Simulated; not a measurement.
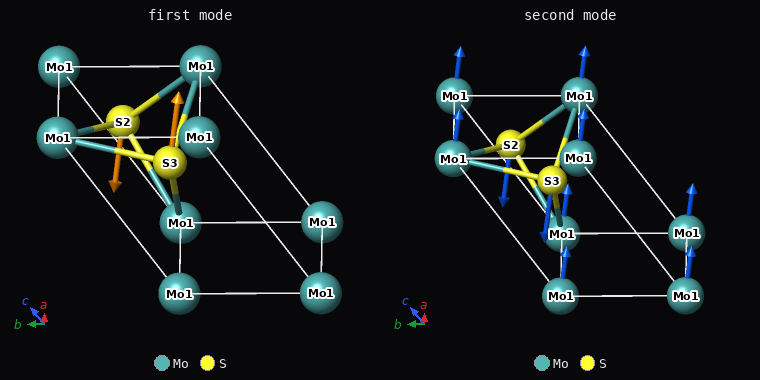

The system is MoS₂ (R3m, No. 160; 3 atoms in the cell); the picture shows the reference structure; its two panels give the patterns of the first and the second mode as arrows. The energy is mapped over two normal modes frozen in (zone-centre modes of the 3-atom cell of this scan). First axis: amplitude of mode 4 (297 cm⁻¹), largest displacement. Second axis: amplitude of mode 6 (390 cm⁻¹), largest displacement. Nothing is relaxed (the cell and all other modes fixed). Grid: 5 × 5 points; 13 points were computed and 12 follow by symmetry. Points are written as (first, second). Energies are in meV per cell, from the lowest grid point. Computed with DFT PBEsol+D3(BJ), scalar-relativistic, plane waves, PAW. Settings: cutoff 420 eV, k-mesh 12×12×12, gaussian smearing 0.05 eV, no spin polarisation.

Its coordinates:

```yaml
crystal:
  lattice:
    - [1.55786, 0.89943, 5.78569]
    - [-1.55786, 0.89943, 5.78569]
    - [0.00000, -1.79886, 5.78569]
  atoms:
    - { symbol: Mo, position: [0.00004, 0.00004, 0.00004] }
    - { symbol: S, position: [0.75647, 0.75647, 0.75647] }
    - { symbol: S, position: [0.57679, 0.57679, 0.57679] }
```

The input of one point:

```yaml
crystal:
  lattice:
    - [1.5578594051, 0.8994305469, 5.7856907587]
    - [-1.5578594051, 0.8994305469, 5.7856907587]
    - [0.0, -1.7988610938, 5.7856907587]
  atoms:
    - { symbol: Mo, position: [3.88841e-05, 3.88841e-05, 3.88841e-05] }
    - { symbol: S, position: [0.7564687526, 0.7564687526, 0.7564687526] }
    - { symbol: S, position: [0.5767923634, 0.5767923634, 0.5767923634] }
basis:
  ecutwfc: 420
kpoints:
  mp_grid: { grid: [12, 12, 12] }
hamiltonian:
  xc: pbesol
  pseudopotentials: { kind: paw, paw: { folder: soft_1 } }
  dispersion: d3bj
scf:
  occupations: { method: gaussian, width: 0.05 }
output:
  forces: true
  stress: true
  eigenvalues: true
```

Range: amplitude of mode 4 (297 cm⁻¹), largest displacement from −0.076 to 0.076 Å; amplitude of mode 6 (390 cm⁻¹), largest displacement from −0.06 to 0.06 Å.

What landscape does the calculation give?

Answer. The lowest grid point is at (0.000 Å, 0.00 Å). No other kind of well shows on this grid. The highest grid point, (−0.076 Å, −0.06 Å), lies 165 meV above the lowest. The gap on the k-mesh is 0.5 eV at the lowest point and runs from 0.4 to 0.5 eV over the map.

```tsv
second ↓, first →	−0.076	−0.038	0.000	0.038	0.076
0.06	165	121	106	121	165
0.03	86	41	27	41	86
0.00	59	15	0	15	59
−0.03	86	41	27	41	86
−0.06	165	121	106	121	165
```

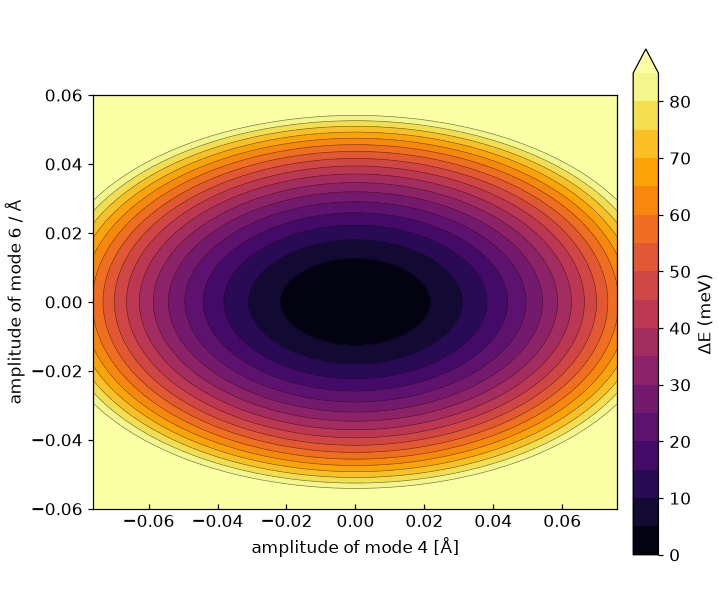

Drawn: filled contours, one colour for all values above the top of the scale. Between grid points the surface is interpolated.

The whole map (13 points run) took 27 min on 1 thread of Arm Neoverse N1, with other jobs on the host.
